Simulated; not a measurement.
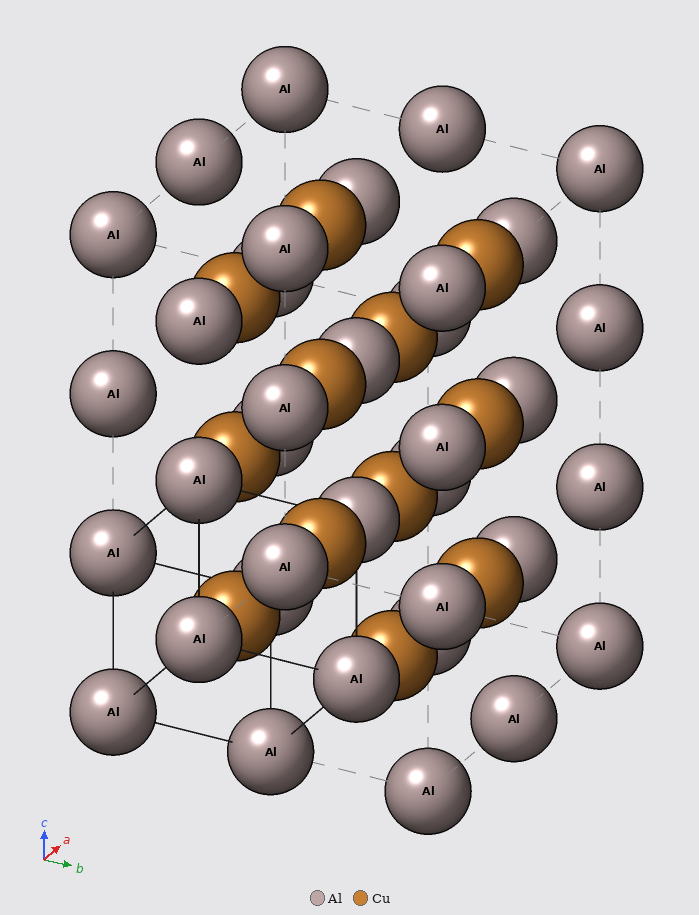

An orthographic spheres-only view of the structure, from a general direction. The drawing covers 2×2×3 cells, and the solid lines enclose one conventional unit cell.

AlCu, space group Pm-3m (No. 221), a = 2.93 Å, b = 2.93 Å, c = 2.93 Å, α = 90.00°, β = 90.00°, γ = 90.00°.

Run with an electronic-structure code, DFT PBEsol, scalar-relativistic, plane waves, PAW and these settings: a basis cut at 420 eV, k-points on a 14×14×14 grid, Gaussian smearing of 0.1 eV, no spin polarisation.

Classify it as metallic or gapped, with the value.

No gap: in this calculation bands cross the Fermi level.

Would the cell expand or shrink if it could?

The computed pressure is 4.2 GPa (compressed: it would expand).

The initial geometry was a structure listed in the Materials Project. The cell was then strained or its atoms displaced on purpose. The program was used for an electronic-structure calculation on it.

At this level of theory the cell isn't at rest (compressed, at 4 GPa), so its distances can differ from those at equilibrium, the more so the softer the solid.

A run of the PBEsol single point behind this (2 atoms in its input) took 2.1 s of wall time on one thread of AMD EPYC 7R43 (Zen 3), with a peak memory of 0.37 GiB. Launch command: `dft run input.yaml --threads 1 --pin off --max-ram 2560MiB --backend cpu --events-out ev --progress --plain --runs-dir out`. The host was shared, and the program was a development build.
